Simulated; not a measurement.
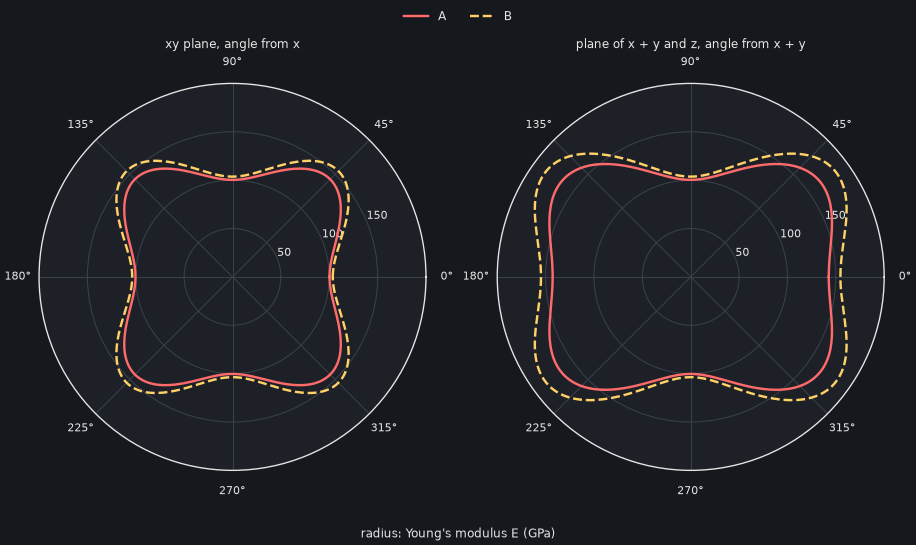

The figure compares two calculations of the directional Young's modulus. The first is for Ge, space group Fd-3m (No. 227).

Cell as given: a = 3.785 Å, b = 3.785 Å, c = 3.785 Å, α = 60.00°, β = 60.00°, γ = 60.00°; 2 atoms.

How it was computed, with an electronic-structure code: elastic stress-strain coefficients at zero temperature from small strains of the given cell, Voigt order xx yy zz yz xz xy, Cartesian axes of the cell vectors; plane waves with PAW datasets, Γ-centred k mesh. Level: PBEsol, no spin polarisation.

```
         setting     value
     wave cutoff    420 eV
          k mesh  12×12×12
     occupations  Gaussian
  smearing width   0.01 eV
            ions   relaxed
strain amplitude     0.002
```

In the second, the cell is expanded by 9.6 % in volume, to 21.00 Å³/atom. The second calculation uses k mesh 14×14×14, smearing width 0.0 eV and occupations fixed.

### Which of A and B is the second calculation, and what did the change do?

A. The bulk modulus falls from 144.1 to 99.4 GPa (−31 %), the shear modulus falls from 55.5 to 53.6 GPa (−3.4 %), the least Young's modulus over all directions falls from 103.6 to 100.3 GPa (−3.2 %) and the largest falls from 185.2 to 166.1 GPa (−10 %). The shift of the bulk modulus amounts to a pressure derivative K′ = −d ln K/d ln V of 4.07.

For both, limits of the calculation: a crossing between the sampled k points may be missed; gap may have closed between mesh points.

Of two timed runs behind this (PBEsol elastic-constant; inputs of 2 atoms), the shorter took 57 s of wall time and the longer 71 s, on one thread of Intel Xeon 6975P-C (Granite Rapids). Launch command: `dft run input.yaml --threads 1 --pin off --max-ram 3072MiB --backend cpu --events-out ev --progress --plain --runs-dir out`. The hosts were shared, and the program was a development build.
